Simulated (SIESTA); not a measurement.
## A series of single points on CuO

System: CuO (C2/c, 4 atoms in the cell).
Method: Kohn-Sham DFT of a periodic cell, PBEsol, PseudoDojo 0.4 standard, converted to PSML, no spin polarisation (SIESTA 5.4.2).

The 7 runs differ only in the geometry, by an even scaling of the cell at fixed fractional positions. The structure derives from an entry of the Crystallography Open Database.

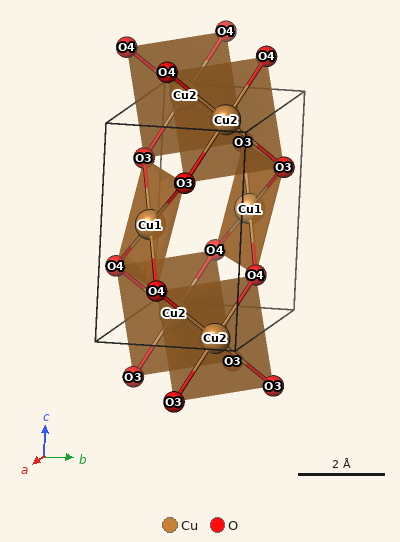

Figure 1. The structure of run 4 (polyhedral view of the cell 2 times as large as that of the calculation, set on its symmetry axes, seen slightly off an axis; polyhedra are completed across the faces of the cell; atoms are numbered from 1 in the order of the input). An atom can appear more than once, as a periodic image.

### Input of run 4
```
SystemName                      Tenorite
SystemLabel                     CuO
NumberOfSpecies                 2
NumberOfAtoms                   4
%block ChemicalSpeciesLabel
  1  29 Cu
  2   8 O
%endblock ChemicalSpeciesLabel

LatticeConstant                 1.0 Ang
%block LatticeVectors
     2.3418500000    -1.7113000000     0.0000000000
     2.3418500000     1.7113000000     0.0000000000
    -0.8500274268     0.0000000000     5.0578693947
%endblock LatticeVectors
AtomicCoordinatesFormat         Fractional
%block AtomicCoordinatesAndAtomicSpecies
     0.5000000000     0.0000000000     0.5000000000  1  Cu
     0.0000000000     0.5000000000     0.0000000000  1  Cu
     0.4184000000     0.5816000000     0.7500000000  2  O
     0.5816000000     0.4184000000     0.2500000000  2  O
%endblock AtomicCoordinatesAndAtomicSpecies

%block kgrid.MonkhorstPack
   10   0   0  0.0
    0  10   0  0.0
    0   0   5  0.0
%endblock kgrid.MonkhorstPack
XC.Functional                   GGA
XC.Authors                      PBEsol
PAO.BasisSize                   DZP
PAO.EnergyShift                 0.003 Ry
Mesh.Cutoff                     800 Ry
OccupationFunction              FD
ElectronicTemperature           0.05 eV
MaxSCFIterations                120
SCF.MustConverge                false
SCF.Mixer.Method                Pulay
SCF.Mixer.Weight                0.25
SCF.Mixer.History               8
SCF.DM.Tolerance                5.0e-05
SCF.H.Tolerance                 1.0e-03 eV
WriteForces                     true
Charge.Mulliken                 end
%block PAO.Basis
  Cu 5
  n=3 0 2
    2.374 0.000
  n=4 0 2
    7.224 0.000
  n=3 1 2
    2.662 0.000
  n=4 1 1
    7.224
  n=3 2 2
    4.908 0.000
%endblock PAO.Basis
```

Command:
```bash
siesta CuO.fdf > CuO.out 2>&1
```

Lattice vectors (Å) and fractional positions of run 4:
```
   2.341850   -1.711300    0.000000
   2.341850    1.711300    0.000000
  -0.850027    0.000000    5.057869
Cu  0.500000 -0.000000  0.500000
Cu  0.000000  0.500000  0.000000
O   0.418400  0.581600  0.750000
O   0.581600  0.418400  0.250000
```

Run 3 differs from it as follows:
```diff
-     2.3418500000    -1.7113000000     0.0000000000
-     2.3418500000     1.7113000000     0.0000000000
-    -0.8500274268     0.0000000000     5.0578693947
+     2.3261324123    -1.6998144190     0.0000000000
+     2.3261324123     1.6998144190     0.0000000000
+    -0.8443223728     0.0000000000     5.0239229397
```

### Results, with one run withheld

| run | volume per atom (Å³) | free energy per atom, from the lowest run given (meV) | pressure (GPa) |
| --- | --- | --- | --- |
| 1 | 9.527 | 17.01 | 11.12 |
| 2 | 9.730 | 5.93 | 6.49 |
| 3 | 9.932 | ? | ? |
| 4 | 10.135 | 0.00 | −1.51 |
| 5 | 10.338 | 4.00 | −4.75 |
| 6 | 10.540 | 11.90 | −7.70 |
| 7 | 10.743 | 23.39 | −10.40 |

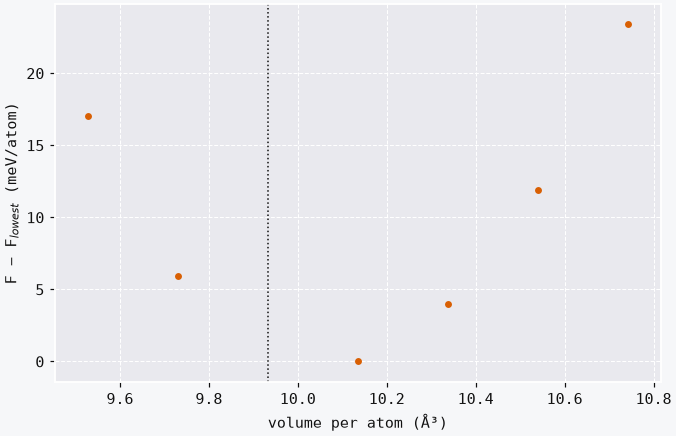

Figure 2. Free energy per atom of the runs given; the dotted line marks run 3.

Estimate the energy of run 3 from the others.

A cubic polynomial in V^(−2/3) (the Birch–Murnaghan form), fitted to the 6 runs given, misses them by at most 0.01 meV per atom. With x = V^(−2/3) − 0.21326 Å⁻², it reads F = 0.1975 − 793.36 x + 2.7752e+05 x² + 4.7595e+05 x³ (meV per atom). At run 3 it gives 0.48 meV per atom, and the run itself gives 0.42. The slope of the fit gives a pressure −dF/dV of 2.28 GPa there, and the run prints 2.28 GPa. The fit has its minimum at 10.053 Å³ per atom, where V d²F/dV² gives 183 GPa. Cell shape and fractional positions are held, so this is the stiffness under even scaling; the relaxed bulk modulus wasn't computed.

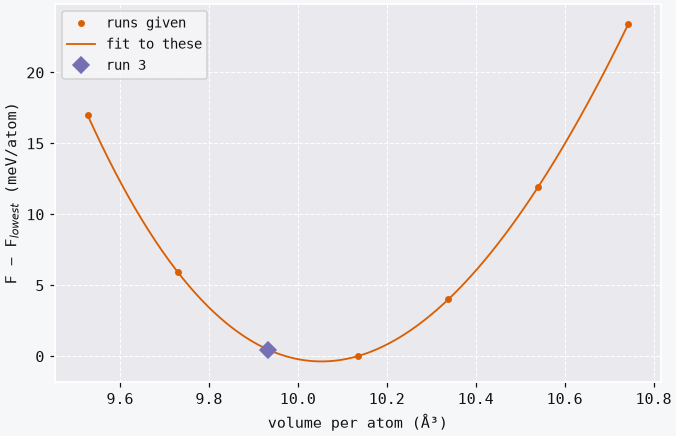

Figure 3. The fit and the withheld run.

### Some lines of the output (run 3)
```
[...]
outcell: Cell volume (Ang**3)        :     39.7291
stepf: Fermi-Dirac step function
siesta: Etot    =    -11160.573708
siesta: FreeEng =    -11160.612399
        iscf     Eharris(eV)        E_KS(eV)     FreeEng(eV)     dDmax    Ef(eV) dHmax(eV)
siesta: E_KS(eV) =           -11204.3989
siesta: E_KS - E_eggbox =    -11204.3989
siesta: Etot    =    -11204.398884
siesta: FreeEng =    -11204.417979
siesta:         Fermi =      -3.611273
siesta: Cell volume =         39.729116 Ang**3
    Orbital volume contribution        =           2.175151 eV
```

Notes: Points of doubt noted for this run: mulliken charges mean little with such far-reaching orbitals. The run has no spin polarisation, so a magnetic state may lie lower. With a small basis of atomic orbitals these values can differ much from converged plane-wave results.

Timing: 7 timed runs behind this (PBEsol single point; inputs of 4 atoms) took 55 to 64 s of wall time each (median 60 s), on one thread of Arm Neoverse V1. Launch command of the longest: `siesta < CuO.fdf > CuO.out 2>&1`. The hosts were shared, so the times are rough.
